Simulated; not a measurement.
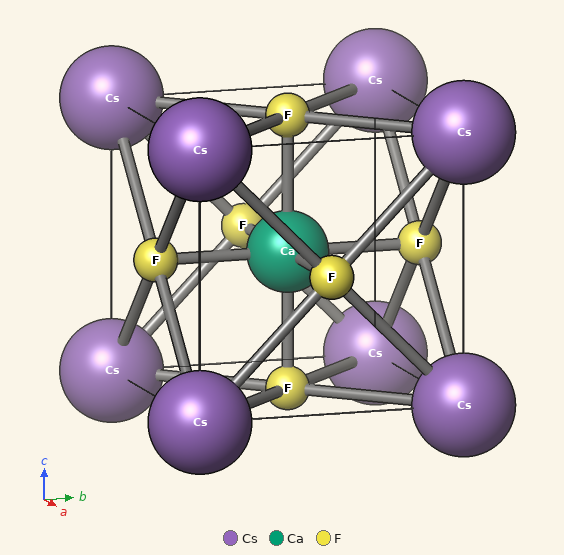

An orthographic ball-and-stick view of the structure, slightly off an axis. The conventional unit cell is outlined; an atom on or near a face, edge or corner is repeated at each equivalent position.

The lattice constants are a = 4.52 Å, b = 4.52 Å, c = 4.52 Å, α = 90.00°, β = 90.00°, γ = 90.00°.

Bonding distances used: Ca–F up to 2.85 Å, Cs–F up to 3.91 Å (cut-off distances).

Question: Find the formula by counting the atoms in the cell.

Answer: CsCaF$_{3}$. The cell holds 1 Cs, 1 Ca, 3 F, counting shared atoms by their share.

Question: Give the space group.

Answer: Pm-3m (No. 221), with Cs on 1a, Ca on 1b and F on 3c.

Question: What structure family is shown?

Answer: Cubic perovskite.

Question: What is the coordination of Ca?

Answer: Each Ca has six F in an octahedral arrangement at about 2.3 Å.

Question: What is the topology of the bonding, in broad terms?

Answer: The bonds build a three-dimensional framework.

It goes back to a structure listed in the Materials Project. Earlier steps of the study may have refined or changed the cell and positions. The program was used for an electronic-structure calculation on it.

The PBE single point behind this (5 atoms in its input) took 4.7 s of wall time on one thread (processor not recorded). The program was a development build.
